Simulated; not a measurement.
## Geometry relaxation, with input and output: SnO2 (part 1 of 2)

SnO2 (I4₁/amd, 6 atoms in the cell), computed with DFT LDA, scalar-relativistic, plane waves, PAW, no spin polarisation.

The structure derives from a Materials Project entry. It belongs to a series of runs on one base structure; here: volume × 1.10, shape and atoms relaxed. Figures and captions count atoms from 1; the log counts them from 0 in places.

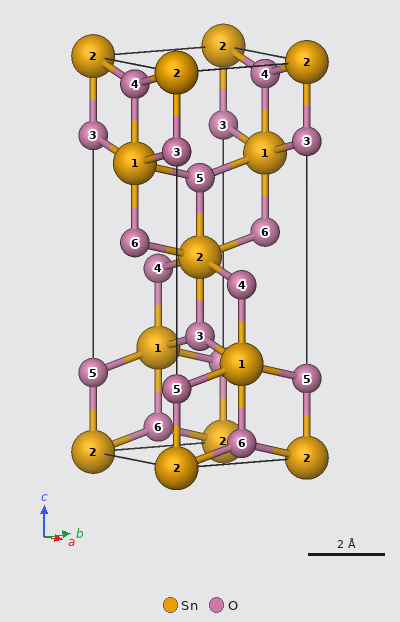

Figure 1. The structure as given in the input (ball-and-stick view of the cell 2 times as large as that of the calculation, set on its symmetry axes, seen at an oblique angle; atoms are numbered from 1 in the order of the input). An atom can appear more than once, as a periodic image.

**Summary**

| quantity | value |
| --- | --- |
| outcome | converged |
| space group (tolerance 0.01 Å) | I4₁/amd (141) |
| electrons treated | 52 |
| free energy | −13979.4752 eV |
| Fermi energy | 6.105 eV |
| gap on the k-point mesh | 0.92 eV |
| pressure | −12.56 GPa |
| final volume | 88.35 Å³ |
| largest force (length of the vector) at the end | under 0.001 eV/Å |
| final cell | a = 6.015 Å, b = 6.015 Å, c = 6.015 Å, α = 140.22°, β = 140.22°, γ = 57.52° |
| hardware | 1 thread of Intel Xeon @ 2.50GHz (Skylake/Cascade Lake), 189 GiB of memory available, shared host |
| wall time | 3.1 min |
| peak memory | 0.55 GiB |

The cell is under a tension of 12.6 GPa at this level, so it is not at its volume of zero pressure.

**The input**
```yaml
crystal:
  lattice:
    - [-2.045832412, 2.045832412, 5.2770668814]
    - [2.045832412, -2.045832412, 5.2770668814]
    - [2.045832412, 2.045832412, -5.2770668814]
  atoms:
    - { symbol: Sn, position: [0.75, 0.25, 0.5] }
    - { symbol: Sn, position: [0.0, 0.0, 0.0] }
    - { symbol: O, position: [0.799781986, 0.799781986, 0.0] }
    - { symbol: O, position: [0.950218014, 0.450218014, 0.5] }
    - { symbol: O, position: [0.200218014, 0.200218014, 0.0] }
    - { symbol: O, position: [0.549781986, 0.049781986, 0.5] }
basis:
  ecutwfc: 420
kpoints:
  mp_grid: { grid: [10, 10, 10] }
hamiltonian:
  xc: lda
scf:
  occupations: { method: gaussian, width: 0.02 }
output:
  forces: true
  stress: true
  eigenvalues: true
  write_density: true
  write_potential: true
  elf: true
  volumetric_format: npy
relax:
  adjacent_minimum: "off"
  f_tol: 0.01
  max_steps: 30
  cell: { stress_tol: 0.1, fix: [volume] }
```

Launch command:
```bash
dft run input.yaml --threads 1 --pin off --max-ram 2560MiB --backend cpu --events-out ev --progress --plain --runs-dir out
```

**Log**
```
Engine: dft, x86_64-unknown-linux-gnu
Pseudopotentials: kind: paw
Pseudopotential: Sn, paw, valence charge 14, recommended cutoff 420 eV (normal), Sn.paw
Pseudopotential: O, paw, valence charge 6, recommended cutoff 420 eV (normal), O.paw
Functional definition: SPW92
  exchange = slater_x
  correlation = pw_c
Crystal: 6 atoms, lattice volume = 88.347 Å³
Basis set: ecut = 420 eV, 1701 PW (Γ)
Bands: 32, of which v1, the nominal top of the filled ones, is band 26 counted from 1 (25 counted from 0)
Symmetry: 16 space group operations
Space group: I41/amd (ITA 141), of the structure as read, at distance tolerance 4.5e-5 Å
k-points: 102 of 1000
Non-local potential: Sn, projectors of the file, l = 0: 2, l = 1: 2, l = 2: 2, l = 3: 2
Non-local potential: O, projectors of the file, l = 0: 2, l = 1: 2, l = 2: 1
PAW form: soft (Blöchl's): semilocal exchange-correlation on the pseudo side does not see the compensation charge
PAW frozen core: Sn, regenerated for the run's functional, and the local potential with it (the file was generated under x = pbe(κ = 0.804, μ = 0.2195149727645171), c = pbe(β = 0.06672455060314922))
PAW frozen core: O, regenerated for the run's functional, and the local potential with it (the file was generated under x = pbe(κ = 0.804, μ = 0.2195149727645171), c = pbe(β = 0.06672455060314922))
PAW one-centre angular grid: Sn, 590 points (default); XC on 64 Gauss nodes
PAW one-centre angular grid: O, 110 points (default); XC on 64 Gauss nodes
Initial density: superposition of atomic densities (neutral atoms: chi_scale 0, normalization atom), corrected by the library's trained network
Initial wavefunctions: pseudopotential atomic-orbital guess
Functional: x = slater, c = lda
SCF iter   1: F=—  HF=-13979.529050 eV  |F-HF|=—  |Δ(HF+E_count)|=         —  Δρ=1.66e-2  dr2=2.13e-1  ethr=1.77e-3  ⟨swp⟩=6.2  Hψ=14394  notcnv=0  defer=1
preconditioner: auto → Resta (q_TF=auto, 2.498 Å⁻¹)  ε∞=3.4  [insulator: Δε(μ)=0.696 eV  Ē_g=18.322 eV  σ=0.020 eV  W_gap=1.00  n_scr=32 (ndim 8)  ℏωp=28.5 eV  f_vac=0.157  D(μ)=0.00/eV (n_scr^D=0)  ε∞_Penn≈3.4]
SCF iter   2: F=—  HF=-13979.471475 eV  |F-HF|=—  |Δ(HF+E_count)|=   5.76e-2  Δρ=4.57e-3  dr2=6.87e-3  ethr=4.09e-4  ⟨swp⟩=2.1  Hψ=5465  notcnv=0  defer=189
SCF iter   3: F=—  HF=-13979.468910 eV  |F-HF|=—  |Δ(HF+E_count)|=   2.57e-3  Δρ=1.80e-3  dr2=1.80e-3  ethr=1.32e-5  ⟨swp⟩=2.5  Hψ=6116  notcnv=0  defer=189
SCF iter   4: F=—  HF=-13979.468478 eV  |F-HF|=—  |Δ(HF+E_count)|=   4.32e-4  Δρ=8.50e-4  dr2=4.44e-4  ethr=3.46e-6  ⟨swp⟩=1.0  Hψ=3075  notcnv=0  defer=189
SCF iter   5: F=—  HF=-13979.468324 eV  |F-HF|=—  |Δ(HF+E_count)|=   1.53e-4  Δρ=1.87e-4  dr2=3.03e-5  ethr=8.53e-7  ⟨swp⟩=3.0  Hψ=6216  notcnv=0  defer=189
SCF iter   6: F=—  HF=-13979.468392 eV  |F-HF|=—  |Δ(HF+E_count)|=   6.79e-5  Δρ=2.16e-5  dr2=4.27e-7  ethr=5.82e-8  ⟨swp⟩=3.0  Hψ=6123  notcnv=0  defer=189
SCF iter   7: F=-13979.468392 eV  HF=-13979.468392 eV  |F-HF|=6.73e-11  |Δ(HF+E_count)|=   6.29e-8  Δρ=2.33e-6  dr2=6.31e-9  ethr=1.92e-10  ⟨swp⟩=14.5  Hψ=24605  notcnv=0
SCF 1 converged in 7 iterations: F = -13979.468392 eV  dr2 = 6.31e-9
  greatest PAW one-centre occupation: 0.997 electrons in one spin orbital (limit 2), on the Sn atom at site 1 (counted from 0), in its partial waves of l = 2
relax step   1: F+E_penalty+E_count = -13979.46839247 eV  Δ(F+E_penalty+E_count) = +0.000e0 eV  max|allowed force component| = 2.099e-1 eV/Å  Δτ_max = 0.0000 Å  P = -13.218 GPa  Ω = 88.347 Å³  fix = [volume]  reactions: volume -13.218 GPa  (7 SCF iters, dr2 threshold 1.00e-7 eV, accepted)
Basis set: ecut = 420 eV, 1717 PW (Γ)
Initial density: handed on by an earlier stage of this run
Initial wavefunctions: those handed on with the density
iter 1 solved again at ethr=3.96e-6 eV; its pass at ethr=3.10e-3 eV (dr2=2.06e-3 eV) is discarded
SCF iter   1: F=—  HF=-13979.474390 eV  |F-HF|=—  |Δ(HF+E_count)|=         —  Δρ=2.42e-3  dr2=1.87e-3  ethr=3.96e-6  ⟨swp⟩=2.3  Hψ=17116  notcnv=0
preconditioner: auto → Resta (q_TF=auto, 2.498 Å⁻¹)  ε∞=3.4  [insulator: Δε(μ)=0.891 eV  Ē_g=18.386 eV  σ=0.020 eV  W_gap=1.00  n_scr=32 (ndim 8)  ℏωp=28.5 eV  f_vac=0.153  D(μ)=0.00/eV (n_scr^D=0)  ε∞_Penn≈3.4]
SCF iter   2: F=—  HF=-13979.474054 eV  |F-HF|=—  |Δ(HF+E_count)|=   3.35e-4  Δρ=1.25e-3  dr2=5.50e-4  ethr=3.60e-6  ⟨swp⟩=1.0  Hψ=3264  notcnv=0
SCF iter   3: F=—  HF=-13979.474026 eV  |F-HF|=—  |Δ(HF+E_count)|=   2.88e-5  Δρ=4.00e-4  dr2=1.10e-4  ethr=1.06e-6  ⟨swp⟩=2.0  Hψ=4487  notcnv=0
SCF iter   4: F=—  HF=-13979.473996 eV  |F-HF|=—  |Δ(HF+E_count)|=   2.96e-5  Δρ=7.86e-5  dr2=3.08e-6  ethr=2.11e-7  ⟨swp⟩=2.0  Hψ=4601  notcnv=0
SCF iter   5: F=-13979.473996 eV  HF=-13979.473996 eV  |F-HF|=1.49e-8  |Δ(HF+E_count)|=   3.78e-7  Δρ=1.35e-5  dr2=1.11e-7  ethr=1.15e-9  ⟨swp⟩=12.1  Hψ=26340  notcnv=0
SCF 2 converged in 5 iterations: F = -13979.473996 eV  dr2 = 1.11e-7
relax step   2: F+E_penalty+E_count = -13979.47399647 eV  Δ(F+E_penalty+E_count) = -5.604e-3 eV  max|allowed force component| = 9.628e-3 eV/Å  Δτ_max = 0.0190 Å  P = -12.632 GPa  Ω = 88.347 Å³  energy of the carried Pulay correction = -8.631e-17 eV  fix = [volume]  reactions: volume -12.632 GPa  (5 SCF iters, dr2 threshold 6.00e-7 eV, accepted)
iter 1 solved again at ethr=1.24e-7 eV; its pass at ethr=3.10e-3 eV (dr2=6.44e-5 eV) is discarded
SCF iter   1: F=—  HF=-13979.474849 eV  |F-HF|=—  |Δ(HF+E_count)|=         —  Δρ=3.94e-4  dr2=3.90e-5  ethr=1.24e-7  ⟨swp⟩=3.0  Hψ=18121  notcnv=0
preconditioner: auto → Resta (q_TF=auto, 2.498 Å⁻¹)  ε∞=3.4  [insulator: Δε(μ)=0.902 eV  Ē_g=18.383 eV  σ=0.020 eV  W_gap=1.00  n_scr=32 (ndim 8)  ℏωp=28.5 eV  f_vac=0.153  D(μ)=0.00/eV (n_scr^D=0)  ε∞_Penn≈3.4]
SCF iter   2: F=—  HF=-13979.474845 eV  |F-HF|=—  |Δ(HF+E_count)|=   3.54e-6  Δρ=2.08e-4  dr2=1.26e-5  ethr=7.50e-8  ⟨swp⟩=1.0  Hψ=3264  notcnv=0
SCF iter   3: F=-13979.474845 eV  HF=-13979.474845 eV  |F-HF|=1.92e-7  |Δ(HF+E_count)|=   6.51e-7  Δρ=2.54e-5  dr2=3.85e-7  ethr=1.15e-9  ⟨swp⟩=8.1  Hψ=24123  notcnv=0
SCF 3 converged in 3 iterations: F = -13979.474845 eV  dr2 = 3.85e-7
relax step   3: F+E_penalty+E_count = -13979.47484457 eV  Δ(F+E_penalty+E_count) = -8.481e-4 eV  max|allowed force component| = 1.640e-2 eV/Å  Δτ_max = 0.0028 Å  P = -12.634 GPa  Ω = 88.347 Å³  fix = [volume]  reactions: volume -12.634 GPa  (3 SCF iters, dr2 threshold 6.00e-7 eV, accepted)
iter 1 solved again at ethr=7.05e-8 eV; its pass at ethr=3.10e-3 eV (dr2=3.67e-5 eV) is discarded
SCF iter   1: F=—  HF=-13979.475149 eV  |F-HF|=—  |Δ(HF+E_count)|=         —  Δρ=2.92e-4  dr2=2.52e-5  ethr=7.05e-8  ⟨swp⟩=3.0  Hψ=18168  notcnv=0
preconditioner: auto → Resta (q_TF=auto, 2.498 Å⁻¹)  ε∞=3.4  [insulator: Δε(μ)=0.917 eV  Ē_g=18.387 eV  σ=0.020 eV  W_gap=1.00  n_scr=32 (ndim 8)  ℏωp=28.5 eV  f_vac=0.153  D(μ)=0.00/eV (n_scr^D=0)  ε∞_Penn≈3.4]
SCF iter   2: F=—  HF=-13979.475145 eV  |F-HF|=—  |Δ(HF+E_count)|=   4.21e-6  Δρ=1.45e-4  dr2=6.44e-6  ethr=4.85e-8  ⟨swp⟩=2.5  Hψ=4618  notcnv=0
SCF iter   3: F=—  HF=-13979.475145 eV  |F-HF|=—  |Δ(HF+E_count)|=   3.12e-7  Δρ=5.21e-5  dr2=1.57e-6  ethr=1.24e-8  ⟨swp⟩=2.9  Hψ=5146  notcnv=0
SCF iter   4: F=-13979.475144 eV  HF=-13979.475144 eV  |F-HF|=1.05e-8  |Δ(HF+E_count)|=   2.37e-7  Δρ=8.89e-6  dr2=4.41e-8  ethr=5.03e-10  ⟨swp⟩=7.9  Hψ=23320  notcnv=0
SCF 4 converged in 4 iterations: F = -13979.475144 eV  dr2 = 4.41e-8
relax step   4: F+E_penalty+E_count = -13979.47514449 eV  Δ(F+E_penalty+E_count) = -2.999e-4 eV  max|allowed force component| = 1.594e-4 eV/Å  Δτ_max = 0.0010 Å  P = -12.561 GPa  Ω = 88.347 Å³  energy of the carried Pulay correction = +1.208e-14 eV  fix = [volume]  reactions: volume -12.561 GPa  (4 SCF iters, dr2 threshold 2.61e-7 eV, accepted)
Initial wavefunctions: pseudopotential atomic-orbital guess (no wavefunctions were taken with the density)
iter 1 solved again at ethr=4.00e-8 eV; its pass at ethr=3.10e-3 eV (dr2=2.08e-5 eV) is discarded
SCF iter   1: F=—  HF=-13979.475113 eV  |F-HF|=—  |Δ(HF+E_count)|=         —  Δρ=1.16e-5  dr2=5.44e-8  ethr=4.00e-8  ⟨swp⟩=3.7  Hψ=24232  notcnv=0
SCF iter   2: F=—  HF=-13979.475185 eV  |F-HF|=—  |Δ(HF+E_count)|=   7.23e-5  Δρ=6.52e-6  dr2=2.01e-8  ethr=1.05e-10  ⟨swp⟩=3.0  Hψ=5530  notcnv=0
SCF iter   3: F=—  HF=-13979.475185 eV  |F-HF|=—  |Δ(HF+E_count)|=   1.03e-8  Δρ=4.33e-6  dr2=1.28e-8  ethr=3.87e-11  ⟨swp⟩=2.0  Hψ=4892  notcnv=0
SCF iter   4: F=—  HF=-13979.475185 eV  |F-HF|=—  |Δ(HF+E_count)|=   2.35e-9  Δρ=1.09e-6  dr2=5.53e-10  ethr=2.46e-11  ⟨swp⟩=2.0  Hψ=4352  notcnv=0
SCF iter   5: F=-13979.475185 eV  HF=-13979.475185 eV  |F-HF|=8.37e-11  |Δ(HF+E_count)|=  3.64e-12  Δρ=3.81e-7  dr2=1.06e-10  ethr=1.00e-12  ⟨swp⟩=7.8  Hψ=17311  notcnv=0
SCF 5 converged in 5 iterations: F = -13979.475185 eV  dr2 = 1.06e-10
relax step   5: F+E_penalty+E_count = -13979.47518485 eV  Δ(F+E_penalty+E_count) = -4.036e-5 eV  max|allowed force component| = 2.730e-4 eV/Å  Δτ_max = 0.0000 Å  P = -12.560 GPa  Ω = 88.347 Å³  fix = [volume]  reactions: volume -12.560 GPa  stress off target by 3.86e-2 GPa on what of the cell is left free  SCF on the basis re-selected at this cell (its energy is not comparable with the rows above)  (5 SCF iters)
```

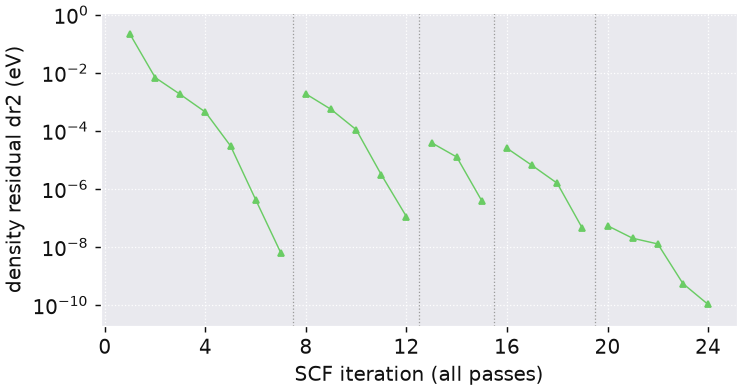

Figure 2. Convergence of the self-consistent field: density residual dr2 against the SCF iteration. The dotted lines part the SCF passes of the relaxation: geometry steps, rejected trials and re-solves on a re-selected basis. The 5 passes take 3 to 7 iterations each, 24 in all.

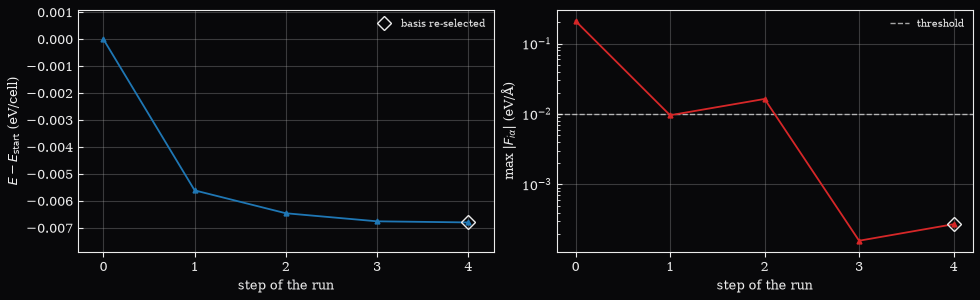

Figure 3. Progress of the relaxation, step by step (the first geometry is step 0 here and step 1 in the log).
